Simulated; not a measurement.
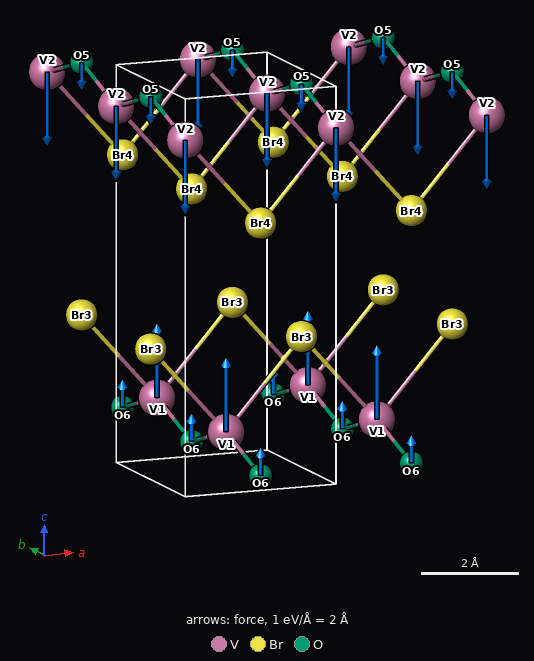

Starting geometry of crystalline VBrO (set up in Pmmn) (coarse preliminary run) with the computed forces as blue arrows. A ball-and-stick model of the cell of the calculation, repeated 2 × 2 × 1 with one cell outlined, seen slightly off an axis.

Method: DFT PBE+U+D3(BJ), scalar-relativistic, plane waves, PAW.

Input file:
```yaml
crystal:
  lattice:
    - [3.38, 0.0, 0.0]
    - [0.0, 3.775, 0.0]
    - [0.0, 0.0, 8.425]
  atoms:
    - { symbol: V, position: [0.5, 0.5, 0.104], spin: 1.69 }
    - { symbol: V, position: [0.0, 0.0, 0.896], spin: 1.69 }
    - { symbol: Br, position: [0.0, 0.5, 0.328] }
    - { symbol: Br, position: [0.5, 0.0, 0.672] }
    - { symbol: O, position: [0.0, 0.5, 0.963] }
    - { symbol: O, position: [0.5, 0.0, 0.037] }
basis:
  ecutwfc: 420
kpoints:
  mp_grid: { grid: [6, 6, 4] }
hamiltonian:
  xc: pbe
  dispersion: d3bj
  hubbard: { sites: [{ species: V, l: d, u_eff: 3.25 }] }
scf:
  occupations: { method: gaussian, width: 0.1 }
output:
  forces: true
  stress: true
  eigenvalues: true
  populations: true
magnetization:
  spin_polarized: true
relax:
  adjacent_minimum: "off"
  f_tol: 0.05
  max_steps: 70
  cell: { stress_tol: 0.5 }
```

Command:
```bash
dft run input.yaml --threads 2 --pin off --max-ram 5120MiB --backend cpu --events-out ev --progress --plain --runs-dir out
```

### What follows when this structure is relaxed?

It isn't relaxed: the largest force vector, on V atoms, is 0.81 eV/Å. The atoms end up moving mostly along the starting forces (cosine between the two patterns 1.00). The energy falls by 64.4 meV per cell of the calculation in 3 accepted moves (4 points after the start). Largest force component: 0.81 eV/Å at the start, 0.041 eV/Å at the end. The pressure goes from 3.45 to 0.15 GPa. The SCF was repeated once at an unchanged geometry on a basis and grid sized afresh for the cell, which shifted the energy by 5.1 meV per cell of the calculation at most. The largest moves relative to the cell, 0.034 Å, are those of V1 and V2. V1 goes along +c. By element the largest moves are V 0.034 Å, O 0.015 Å. Br stays in place. Cell: a 3.380 → 3.436 Å (+1.7 %), b 3.775 → 3.781 Å (+0.2 %), c 8.425 → 8.481 Å (+0.7 %). Volume +2.5 %. Near-neighbour distances that change, for instance: V1–O5 2.066 → 2.121 Å, V1–O6 1.970 → 1.980 Å. The space group stays Pmmn (No. 59).

Time and hardware: the PBE+U+D3(BJ) cell relaxation behind this (6 atoms in its input) took 41 s on 2 threads of Intel Xeon 6975P-C (Granite Rapids), with a peak memory of 0.82 GiB. The host was shared, and the program was a development build.
